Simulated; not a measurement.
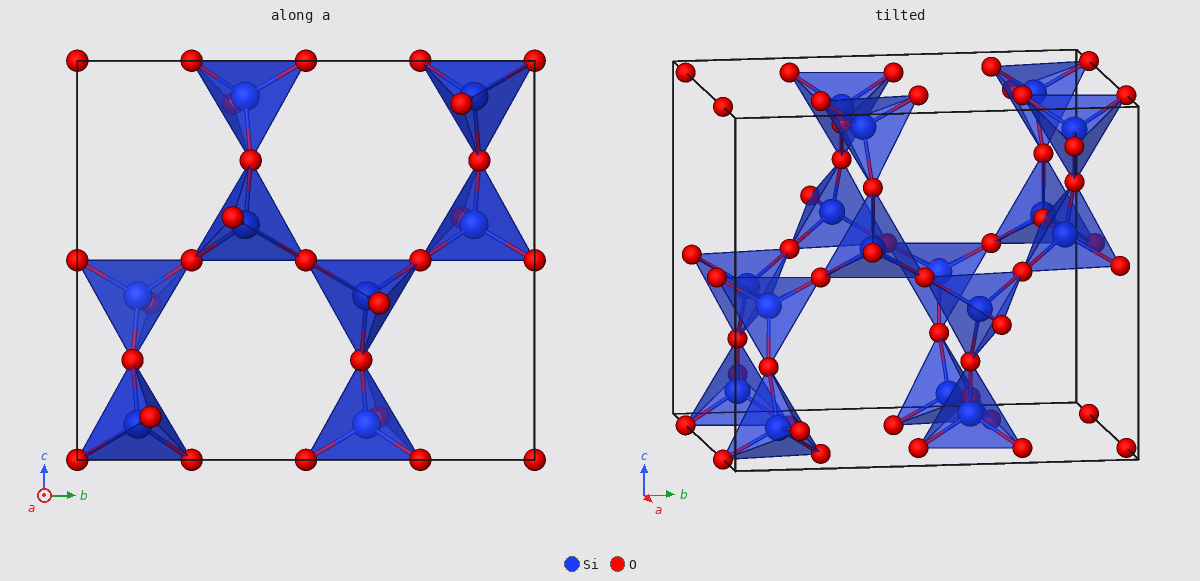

This polyhedral model is shown along the a axis and slightly off an axis. The parallelepiped is the conventional unit cell.

SiO2, space group Cmce (No. 64), a = 9.01 Å, b = 10.34 Å, c = 9.02 Å, α = 90.00°, β = 90.00°, γ = 90.00°.

The calculation used DFT LDA, scalar-relativistic, plane waves, PAW, with a cutoff energy of 420 eV, k-points about 0.23 Å⁻¹ apart, Gaussian smearing of 0.02 eV, no spin polarisation.

> Classify it as metallic or gapped, with the value.

An insulator at this level, with a gap of 5.34 eV on the k-mesh (the true edges may lie between mesh points, so the gap can be somewhat smaller).

It goes back to a structure listed in the Materials Project. It was relaxed at fixed volume with the program, DFT LDA, scalar-relativistic, plane waves, PAW.

The LDA fixed-volume relaxation behind this (24 atoms in its input) needed 3.7 min of wall time on 4 threads of Intel Xeon at 2.5 GHz (Skylake/Cascade Lake), with a peak memory of 1.4 GiB. The host was shared, and the program was a development build.
